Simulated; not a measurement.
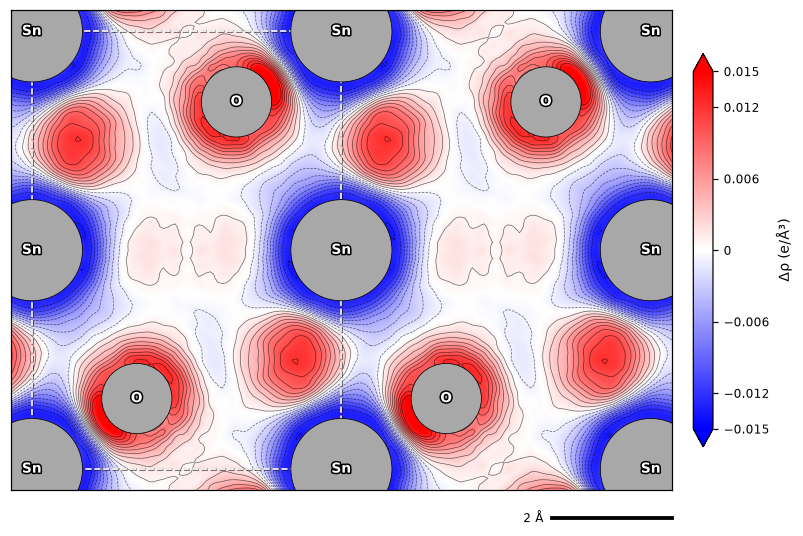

SnO$_{2}$. Difference of the valence pseudo-densities of two functionals at the same geometry, on the (011) plane of the calculation cell: one of REVPBE and r2SCAN less the other.

Space group Pa-3; a cell that goes back to a database of computed crystals (as listed there, or changed since), not necessarily the ambient phase.

Both computed with an electronic-structure code (plane waves, PAW), on the same k-point mesh. Grey discs cover the atomic cores.

```yaml
crystal:
  lattice:
    - [5.17526, 0.00000, 0.00000]
    - [0.00000, 5.17526, 0.00000]
    - [0.00000, 0.00000, 5.17526]
  atoms:
    - { symbol: Sn, position: [0.00000, 0.00000, 0.00000] }
    - { symbol: Sn, position: [0.50000, 0.00000, 0.50000] }
    - { symbol: Sn, position: [0.50000, 0.50000, 0.00000] }
    - { symbol: Sn, position: [0.00000, 0.50000, 0.50000] }
    - { symbol: O, position: [0.66110, 0.83890, 0.16110] }
    - { symbol: O, position: [0.83890, 0.16110, 0.66110] }
    - { symbol: O, position: [0.16110, 0.66110, 0.83890] }
    - { symbol: O, position: [0.33890, 0.33890, 0.33890] }
    - { symbol: O, position: [0.66110, 0.66110, 0.66110] }
    - { symbol: O, position: [0.83890, 0.33890, 0.16110] }
    - { symbol: O, position: [0.16110, 0.83890, 0.33890] }
    - { symbol: O, position: [0.33890, 0.16110, 0.83890] }
```

Which was subtracted from which, and what does the map show?

Answer. It is r2SCAN less REVPBE. Against REVPBE, r2SCAN gives less density around Sn (−0.011 e/Å³ on average at 1.0 Å from the nucleus), more density around O (+0.011 e/Å³ on average at 0.7 Å from the nucleus) and a change of −0.005 e/Å³ at the midpoint of Sn–O.

Wall time of the runs with 12 atoms in the input: revPBE band structure, 13 s; r2SCAN band structure, 29 s. They ran on 4 threads of Arm Neoverse V1. Launch command: `dft run input.yaml --threads 4 --pin off --max-ram 11264MiB --backend cpu --events-out ev --progress --plain --runs-dir out`. This isn't a like-for-like benchmark. The hosts were shared with other jobs. The program was a development build.
